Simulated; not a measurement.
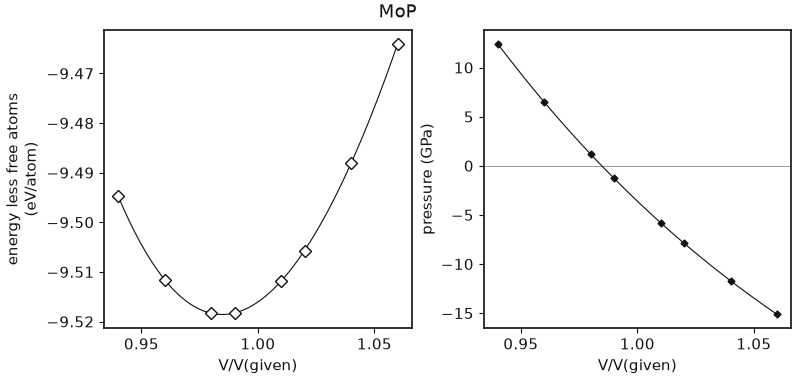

Energy less free atoms and pressure against V/V(given) for MoP, space group P-6m2 (No. 187).

V(given) is 14.35 Å³/atom.

A third-order Birch–Murnaghan fit gives V0 = 14.13 Å³/atom, B0 = 242 GPa and B′ = 4.5. The energy less free atoms is −9.4947 eV/atom at V/V(given) 0.94 and −9.4640 eV/atom at 1.06; the lowest computed point is at V/V(given) 0.98 (−9.5183 eV/atom). The pressure falls from 12.4 GPa at V/V(given) 0.94 to −15.1 GPa at 1.06, and changes sign near 0.98.

Computed with an electronic-structure code: periodic Kohn-Sham DFT of a crystal at fixed atoms, scaled to the stated factor times the given cell; pressure positive in compression, energy less spherical unpolarised free atoms. Level: PBEsol.

- method: all-electron LAPW
- relativity: scalar
- k mesh: 15×15×13
- occupations: Fermi–Dirac
- smearing width: 0.08 eV
- basis error target: 0.25 (meV/atom)
- nucleus: Gaussian

Cell as given: a = 3.223 Å, b = 3.223 Å, c = 3.191 Å, α = 90.00°, β = 90.00°, γ = 120.00°; 2 atoms.

Keep in mind: the atomic fractions, and in a volume scan the shape, are frozen while scaling, which makes layered, chain and framework solids too stiff.

Timing: 8 timed runs behind this (inputs of 2 atoms) needed 71 to 81 s of wall time each (median 71 s), on one thread of Arm Neoverse V2. Launch command: `dft run input.yaml --threads 1 --pin off --max-ram 3072MiB --backend cpu --events-out ev --progress --plain --runs-dir out`. The hosts were shared, so the times are rough. The program was a development build.
